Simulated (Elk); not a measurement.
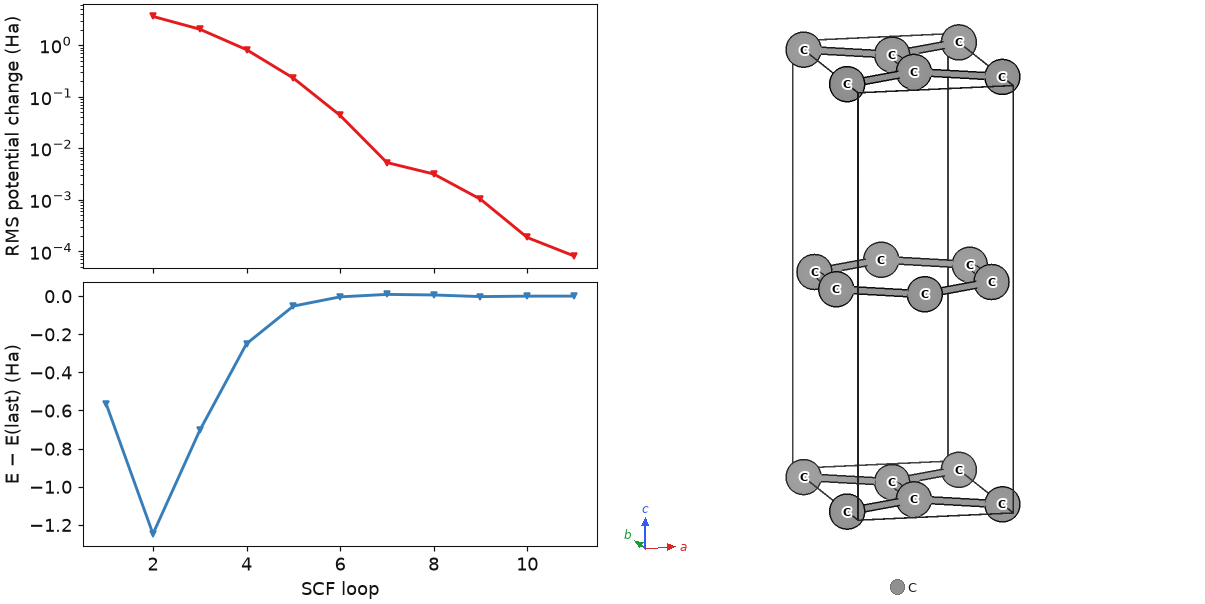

Beside the plot: the structure in its conventional cell.

Convergence history. SCF loops of a calculation: RMS potential change, total energy less its last value. The run: C (Fmmm, 2 atoms in the cell; volume scaled by 1.01), by DFT, PBE, all-electron APW+lo, Dirac cores, scalar-relativistic bands in Elk; R·Gmax 8, smearing of 0.082 eV, 16×16×16 k-mesh. The target for the potential change is 10⁻⁶ Ha, and the program also tests an averaged energy change.

It did not finish: the time limit cut it off after 11 loops. The potential change is still falling at the last step (down to 8 × 10⁻⁵). The potential change starts near 4 and ends near 8 × 10⁻⁵ Ha.

Time and hardware: the Elk run behind this was stopped at its time limit after 15 min of wall time on one thread of Intel Xeon Platinum 8259CL (Skylake/Cascade Lake). Shared host.
